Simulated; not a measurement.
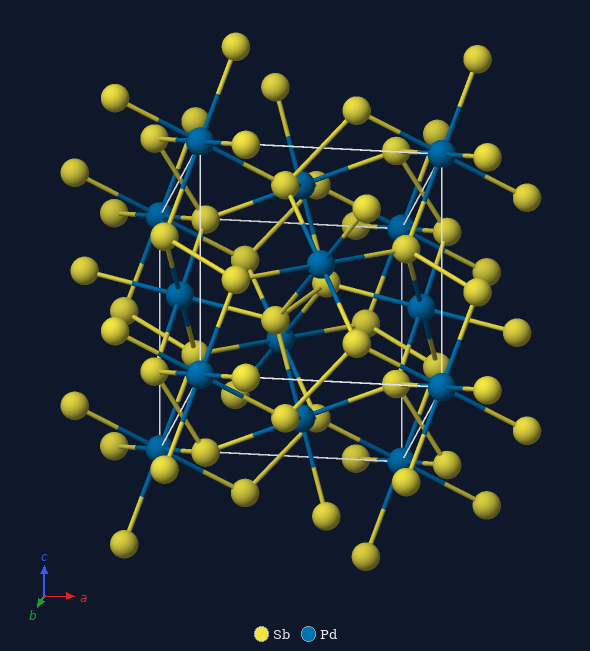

Ball-and-stick drawing of the structure, looking from a general direction. The edges of the conventional unit cell are marked. Bonds that leave the box are completed with the atoms at their other ends. Cell: a = 6.567 Å, b = 6.567 Å, c = 6.567 Å, α = 90.00°, β = 90.00°, γ = 90.00°.

Characterise what is shown.

Chemical formula Sb2Pd. Space group Pa-3 (No. 205), lattice primitive cubic. Type of structure: pyrite. There are 12 atoms in the cell: 8 Sb, 4 Pd. Each Sb atom is coordinated by three Pd and one Sb in a distorted tetrahedral arrangement (about 2.7 Å to Pd, 2.9 Å to Sb). About every Pd there are six Sb in a distorted octahedral arrangement at about 2.7 Å. The bonds build a three-dimensional framework.

The structure comes from a structure listed in the Materials Project. The final geometry of a relaxation with DFT PBE, scalar-relativistic, plane waves, PAW is shown.

The PBE cell relaxation behind this (12 atoms in its input) took 4.6 min of wall time on one thread of Arm Neoverse V2, with a peak memory of 0.85 GiB. The host was shared with other jobs. The program was a development build.
